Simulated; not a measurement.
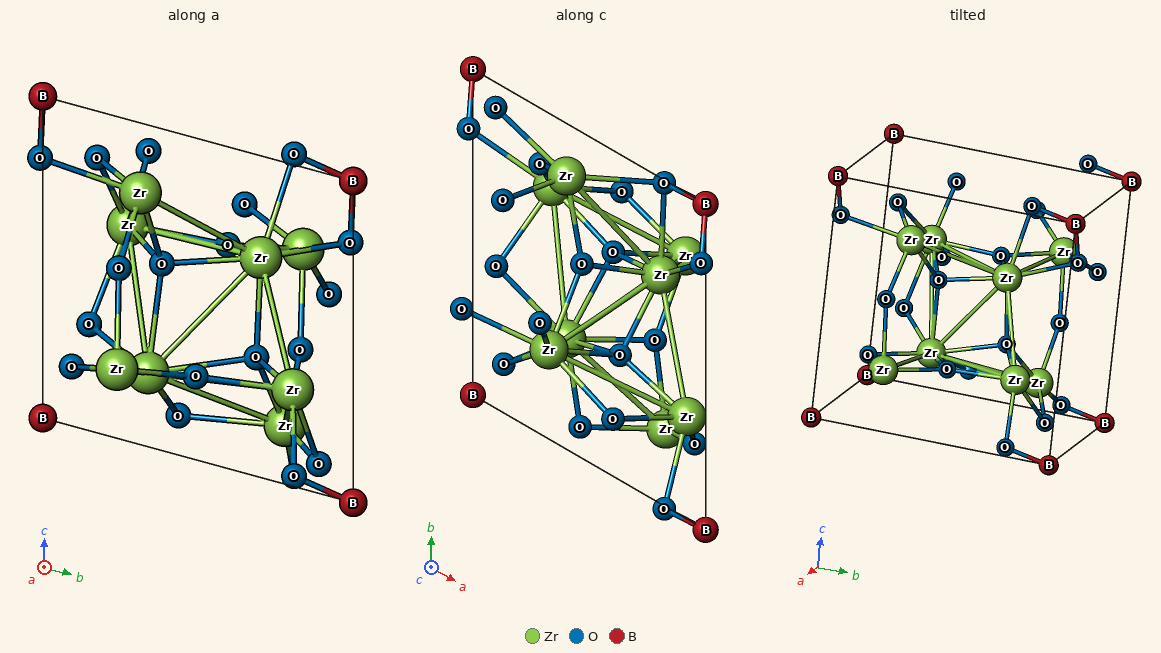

The crystal in a ball-and-stick representation, seen along the a axis, along the c axis and slightly off an axis. The simulation cell is drawn as a box. Some neighbours outside the box are added.

What can be read from this drawing?

It has the composition Zr₈BO₁₆. The space group is P1: only translations remain. It has 25 atoms to the cell (8 Zr, 1 B, 16 O).

Origin of the cell: a structure listed in the Materials Project, repeated into a supercell with a point defect put in. The atoms were relaxed in a fixed cell with the program, DFT PBEsol, scalar-relativistic, plane waves, PAW.

Time and hardware: the PBEsol relaxation behind this (25 atoms in its input) took 70 s of wall time on 4 threads of Intel Xeon 6975P-C (Granite Rapids), with a peak memory of 1.1 GiB. The host was shared, and the program was a development build.
